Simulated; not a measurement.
```
Sn O
1.0
     4.72127    0.00000    0.00000
     0.00000    4.72425    0.00000
     0.00000    0.00000    3.25382
Sn O
2 4
Direct
  0.50000 0.50000 0.50000
  0.00000 0.00000 0.00000
  0.30661 0.30715 0.00000
  0.80661 0.19285 0.50000
  0.19339 0.80715 0.50000
  0.69339 0.69285 0.00000
```

Space group P4₂/mnm; a structure from a database of computed crystals, not necessarily the ambient phase; changed on purpose from its base cell (strain along c alone, the other axes held, atoms relaxed: +2.0 %); computed pressure about −5 GPa in this cell.

These are results of DFT LDA, scalar-relativistic, plane waves, PAW, not measurements.

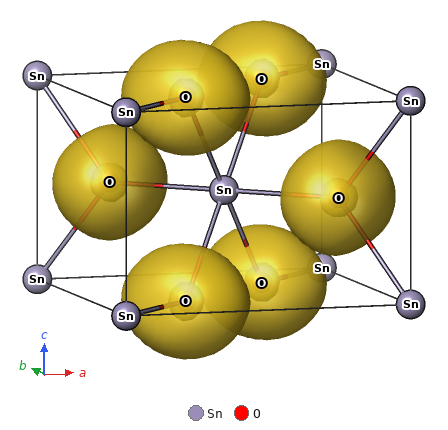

SnO$_{2}$. Isosurface of the electron localisation function at 0.6 (yellow), seen slightly off an axis. Only the valence region is drawn (cores and ρ < 0.01 e/Å³ removed). Sticks mark near contacts.

Core electrons are frozen (PAW), and the valence fields are smoothed inside the atomic spheres.

**Where are the electrons localised?**

The surface consists of four regions wrapped around O (the valence shell of each), counted in one cell of 6 atoms. Any copies at cell faces, edges or corners count once.

Values along some short contacts:
Sn–O (2.05 Å): the ELF peaks at about 0.80 in the valence shell of O, 0.6 Å from its nucleus, and is about 0.25 at the midpoint: no shared electron pair shows on this line.

Cost: the LDA relaxation behind this (6 atoms in its input) took 50 s on one thread of Intel Xeon at 2.5 GHz (Skylake/Cascade Lake), with a peak memory of 0.45 GiB. Launch command: `dft run input.yaml --threads 1 --pin off --max-ram 2560MiB --backend cpu --events-out ev --progress --plain --runs-dir out`. The host was shared with other jobs. The program was a development build.
